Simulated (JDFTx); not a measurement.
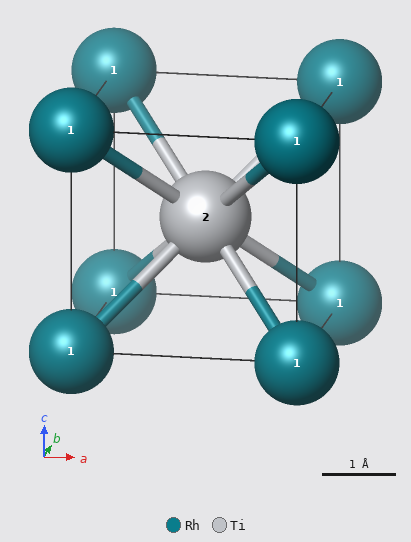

Figure 1. The input geometry (ball-and-stick view of the cell of the calculation, seen slightly off an axis; atoms are numbered from 1 in the order of the input). Near neighbours in the crystal (not all of them lie inside the picture): Rh has 8 Ti at 2.75 Å; Ti has 8 Rh at 2.75 Å.

## Run report: TiRh, single-point calculation at one volume of an equation of state

The run: single-point calculation at one volume of an equation of state of TiRh (2 atoms in the cell). Method and program: Kohn-Sham DFT of a periodic cell, PBE, PseudoDojo-SR-PBE-0.5-standard, no spin polarisation (JDFTx 1.7.0 (patched build)).

The structure derives from a Materials Project entry. It belongs to a series of runs on one base structure; here: volume scaled by 1.06.

Input
```
lattice \
    6.0023369075     0.0000000000     0.0000000000 \
    0.0000000000     6.0023369075     0.0000000000 \
    0.0000000000     0.0000000000     6.0023369075
coords-type Lattice
ion Rh     0.0000000000     0.0000000000     0.0000000000 1
ion Ti     0.5000000000     0.5000000000     0.5000000000 1

ion-species pseudo/Rh.upf
ion-species pseudo/Ti.upf
elec-cutoff 44 352
elec-ex-corr gga-PBE
kpoint-folding 9 9 9
elec-smearing Fermi 0.0018374661
elec-n-bands 21
electronic-SCF nIterations 100 energyDiffThreshold 1e-09
electronic-minimize nIterations 30 energyDiffThreshold 1e-7
forces-output-coords Cartesian

dump-name run.$VAR
dump End Ecomponents EigStats BandEigs Kpoints Forces Stress
```

Run on 1 thread of Arm Neoverse V2, 24 GiB of memory available, shared host.

Launched with:
```bash
jdftx -c 1 -i TiRh.in -o TiRh.out
```

The program's output
```
*************** JDFTx 1.7.0 (patched build) ***************

Input parsed successfully to the following command list (including defaults):
[... the input with its defaults ...]

---------- Setting up symmetries ----------

Found 48 point-group symmetries of the bravais lattice
Found 48 space-group symmetries with basis
Applied RMS atom displacement 0 bohrs to make symmetries exact.

---------- Initializing the Grid ----------
R =
[      6.00234            0            0  ]
[            0      6.00234            0  ]
[            0            0      6.00234  ]
unit cell volume = 216.252
G =
[    1.04679          0          0  ]
[          0    1.04679          0  ]
[          0          0    1.04679  ]
Minimum fftbox size, Smin = [  52  52  52  ]
Chosen fftbox size, S = [  54  54  54  ]

---------- Initializing tighter grid for wavefunction operations ----------
R =
[      6.00234            0            0  ]
[            0      6.00234            0  ]
[            0            0      6.00234  ]
unit cell volume = 216.252
G =
[    1.04679          0          0  ]
[          0    1.04679          0  ]
[          0          0    1.04679  ]
Minimum fftbox size, Smin = [  36  36  36  ]
Chosen fftbox size, S = [  36  36  36  ]

---------- Exchange Correlation functional ----------
Initalized PBE GGA exchange.
Initalized PBE GGA correlation.

---------- Setting up pseudopotentials ----------
Width of ionic core gaussian charges (only for fluid interactions / plotting) set to 0

Reading pseudopotential file 'pseudo/Rh.upf':
  'Rh' pseudopotential, 'PBE' functional
  Generated using ONCVPSP code by D. R. Hamann
  17 valence electrons, 4 orbitals, 6 projectors, 1001 radial grid points, with lMax = 2
    4S    l: 0   occupation:  2.0   eigenvalue: -3.031635
    4P    l: 1   occupation:  6.0   eigenvalue: -1.852936
    4D    l: 2   occupation:  8.0   eigenvalue: -0.218303
    5S    l: 0   occupation:  1.0   eigenvalue: -0.158036
  Core radius for overlap checks: 1.34 bohrs.

Reading pseudopotential file 'pseudo/Ti.upf':
  'Ti' pseudopotential, 'PBE' functional
  Generated using ONCVPSP code by D. R. Hamann
  12 valence electrons, 4 orbitals, 6 projectors, 1001 radial grid points, with lMax = 2
    3S    l: 0   occupation:  2.0   eigenvalue: -2.301740
    3P    l: 1   occupation:  6.0   eigenvalue: -1.428110
    3D    l: 2   occupation:  2.0   eigenvalue: -0.156511
    4S    l: 0   occupation:  2.0   eigenvalue: -0.164159
  Core radius for overlap checks: 1.61 bohrs.

Initialized 2 species with 2 total atoms.

Folded 1 k-points by 9x9x9 to 729 k-points.

---------- Setting up k-points, bands, fillings ----------
Reduced to 35 k-points under symmetry.
Computing the number of bands and number of electrons
Calculating initial fillings.
nElectrons:  29.000000   nBands: 21   nStates: 35

----- Setting up reduced wavefunction bases (one per k-point) -----
average nbasis = 3014.317 , ideal nbasis = 3014.631

---------- Setting up ewald sum ----------
Optimum gaussian width for ewald sums = 2.133334 bohr.
Real space sum over 1331 unit cells with max indices [  5  5  5  ]
Reciprocal space sum over 2197 terms with max indices [  6  6  6  ]

---------- Allocating electronic variables ----------
Initializing wave functions:  linear combination of atomic orbitals
Note: number of bands (21) exceeds available atomic orbitals (20)
Rh pseudo-atom occupations:   s ( 2 0 )  p ( 6 )  d ( 9 )
Ti pseudo-atom occupations:   s ( 2 2 )  p ( 6 )  d ( 2 )
	FillingsUpdate:  mu: +1.558832902  nElectrons: 29.000000
LCAOMinimize: Iter:   0  F: -159.5449048523020679  |grad|_K:  1.049e-01  alpha:  1.000e+00
	FillingsUpdate:  mu: +0.797209369  nElectrons: 29.000000
LCAOMinimize: Iter:   1  F: -166.6789126110942050  |grad|_K:  1.711e-02  alpha:  5.030e-01  linmin:  1.300e-01  cgtest: -5.210e+00
LCAOMinimize: 	Bad step direction: g.d > 0.
[... 19 lines of inner loops ...]
LCAOMinimize: Iter:   8  F: -169.2010417067860431  |grad|_K:  7.898e-06  alpha:  8.690e-01  linmin: -3.265e-05  cgtest:  4.782e-01
	FillingsUpdate:  mu: +0.681617815  nElectrons: 29.000000
LCAOMinimize: Iter:   9  F: -169.2010417530807160  |grad|_K:  1.116e-06  alpha:  9.605e-02  linmin: -4.285e-03  cgtest:  6.664e-03
LCAOMinimize: Converged (|Delta F|<1.000000e-06 for 2 iters).

-------- Electronic minimization -----------
Will mix electronic density at each iteration.
	FillingsUpdate:  mu: +0.681617815  nElectrons: 29.000000
	FillingsUpdate:  mu: +0.672636235  nElectrons: 29.000000
SCF: Cycle:  0   F: -169.223379983088392   dF: -2.234e-02   |Residual|: 2.199e-01   |deigs|: 4.844e-02
	FillingsUpdate:  mu: +0.635136413  nElectrons: 29.000000
SCF: Cycle:  1   F: -169.144971172541005   dF: +7.841e-02   |Residual|: 2.135e-01   |deigs|: 5.089e-02
	FillingsUpdate:  mu: +0.637188816  nElectrons: 29.000000
SCF: Cycle:  2   F: -169.238826970036087   dF: -9.386e-02   |Residual|: 1.296e-01   |deigs|: 3.204e-02
	FillingsUpdate:  mu: +0.633539678  nElectrons: 29.000000
SCF: Cycle:  3   F: -169.292122144761322   dF: -5.330e-02   |Residual|: 2.369e-02   |deigs|: 1.201e-02
	FillingsUpdate:  mu: +0.632852052  nElectrons: 29.000000
SCF: Cycle:  4   F: -169.292570838845222   dF: -4.487e-04   |Residual|: 1.680e-02   |deigs|: 3.535e-03
	FillingsUpdate:  mu: +0.632883881  nElectrons: 29.000000
SCF: Cycle:  5   F: -169.293517528805950   dF: -9.467e-04   |Residual|: 7.915e-04   |deigs|: 1.496e-03
	FillingsUpdate:  mu: +0.632817020  nElectrons: 29.000000
SCF: Cycle:  6   F: -169.293517421433023   dF: +1.074e-07   |Residual|: 7.495e-04   |deigs|: 1.145e-04
	FillingsUpdate:  mu: +0.632844736  nElectrons: 29.000000
SCF: Cycle:  7   F: -169.293519045271552   dF: -1.624e-06   |Residual|: 2.155e-04   |deigs|: 9.087e-05
	FillingsUpdate:  mu: +0.632879497  nElectrons: 29.000000
SCF: Cycle:  8   F: -169.293518484905093   dF: +5.604e-07   |Residual|: 4.748e-04   |deigs|: 5.062e-05
	FillingsUpdate:  mu: +0.632865585  nElectrons: 29.000000
SCF: Cycle:  9   F: -169.293519185313102   dF: -7.004e-07   |Residual|: 7.366e-05   |deigs|: 3.726e-05
	FillingsUpdate:  mu: +0.632865765  nElectrons: 29.000000
SCF: Cycle: 10   F: -169.293519191159191   dF: -5.846e-09   |Residual|: 7.143e-05   |deigs|: 3.996e-07
	FillingsUpdate:  mu: +0.632864703  nElectrons: 29.000000
SCF: Cycle: 11   F: -169.293519204035135   dF: -1.288e-08   |Residual|: 4.501e-05   |deigs|: 1.969e-06
	FillingsUpdate:  mu: +0.632858983  nElectrons: 29.000000
SCF: Cycle: 12   F: -169.293519202847477   dF: +1.188e-09   |Residual|: 6.301e-05   |deigs|: 1.026e-05
	FillingsUpdate:  mu: +0.632859358  nElectrons: 29.000000
SCF: Cycle: 13   F: -169.293519199292575   dF: +3.555e-09   |Residual|: 7.220e-05   |deigs|: 1.140e-06
	FillingsUpdate:  mu: +0.632858462  nElectrons: 29.000000
SCF: Cycle: 14   F: -169.293519196309120   dF: +2.983e-09   |Residual|: 8.415e-05   |deigs|: 1.311e-06
	FillingsUpdate:  mu: +0.632857710  nElectrons: 29.000000
SCF: Cycle: 15   F: -169.293519188797916   dF: +7.511e-09   |Residual|: 1.042e-04   |deigs|: 1.697e-06
	FillingsUpdate:  mu: +0.632862105  nElectrons: 29.000000
SCF: Cycle: 16   F: -169.293519210266055   dF: -2.147e-08   |Residual|: 1.422e-05   |deigs|: 9.340e-06
	FillingsUpdate:  mu: +0.632855942  nElectrons: 29.000000
SCF: Cycle: 17   F: -169.293519169592514   dF: +4.067e-08   |Residual|: 1.446e-04   |deigs|: 1.318e-05
	FillingsUpdate:  mu: +0.632858693  nElectrons: 29.000000
SCF: Cycle: 18   F: -169.293519196445402   dF: -2.685e-08   |Residual|: 8.650e-05   |deigs|: 5.774e-06
	FillingsUpdate:  mu: +0.632872936  nElectrons: 29.000000
SCF: Cycle: 19   F: -169.293519116810700   dF: +7.963e-08   |Residual|: 2.248e-04   |deigs|: 2.837e-05
	FillingsUpdate:  mu: +0.632866878  nElectrons: 29.000000
SCF: Cycle: 20   F: -169.293519200744697   dF: -8.393e-08   |Residual|: 7.207e-05   |deigs|: 1.399e-05
	FillingsUpdate:  mu: +0.632862543  nElectrons: 29.000000
SCF: Cycle: 21   F: -169.293519210296381   dF: -9.552e-09   |Residual|: 2.168e-06   |deigs|: 7.128e-06
	FillingsUpdate:  mu: +0.632862277  nElectrons: 29.000000
SCF: Cycle: 22   F: -169.293519210394123   dF: -9.774e-11   |Residual|: 3.092e-06   |deigs|: 3.533e-07
	FillingsUpdate:  mu: +0.632862450  nElectrons: 29.000000
SCF: Cycle: 23   F: -169.293519210411006   dF: -1.688e-11   |Residual|: 1.849e-06   |deigs|: 2.782e-07
SCF: Converged (|Delta E|<1.000000e-09 for 2 iters).

Setting wave functions to eigenvectors of Hamiltonian

# Stress tensor in Cartesian coordinates [Eh/a0^3]:
[  0.000345403            0            0  ]
[            0  0.000345403            0  ]
[            0            0  0.000345403  ]

# Ionic positions in lattice coordinates:
ion Rh   0.000000000000000   0.000000000000000   0.000000000000000 1
ion Ti   0.500000000000000   0.500000000000000   0.500000000000000 1

# Forces in Cartesian coordinates:
force Rh   0.000000000000000   0.000000000000000   0.000000000000000 1
force Ti  -0.000000000000000  -0.000000000000000  -0.000000000000000 1

# Energy components:
   Eewald =     -129.5944986395710146
       EH =       34.0102106205079409
     Eloc =     -123.3201150526175667
      Enl =        7.7803841049877756
      Exc =      -27.6076835063047596
 Exc_core =        7.4016217782306235
       KE =       62.0376694896762970
-------------------------------------
     Etot =     -169.2924112050907013
       TS =        0.0011080053202906
-------------------------------------
        F =     -169.2935192104110058

IonicMinimize: Iter:   0  F: -169.293519210411006  |grad|_K:        nan
IonicMinimize: None of the convergence criteria satisfied after 0 iterations.

#--- Lowdin population analysis ---
# oxidation-state Rh -0.183
# oxidation-state Ti +0.415

Dumping 'run.eigStats' ...
	eMin: -2.261819 at state 0 ( [ +0.000000 +0.000000 +0.000000 ] spin 0 )
	HOMO: +0.632823 at state 21 ( [ +0.111111 +0.222222 +0.444444 ] spin 0 )
	mu  : +0.632862
	LUMO: +0.633030 at state 13 ( [ +0.000000 +0.333333 +0.444444 ] spin 0 )
	eMax: +1.154201 at state 4 ( [ +0.000000 +0.000000 +0.444444 ] spin 0 )
	HOMO-LUMO gap: +0.000207
	Optical gap  : +0.008425 at state 11 ( [ +0.000000 +0.222222 +0.444444 ] spin 0 )
Done!
```

Results in brief

| quantity | value |
| --- | --- |
| outcome | converged |
| space group (tolerance 0.01 Å) | Pm-3m (221) |
| electrons treated | 29 |
| free energy | −4606.7113 eV |
| Fermi energy | 17.221 eV |
| gap on the k-point mesh | none (metallic) |
| pressure | −10.16 GPa |
| largest force (length of the vector) | under 0.001 eV/Å |
| wall time | 100 s |
| peak memory | 0.14 GiB |

Notes

The cell is under a tension of 10.2 GPa at this level, so it is not at its equilibrium volume.
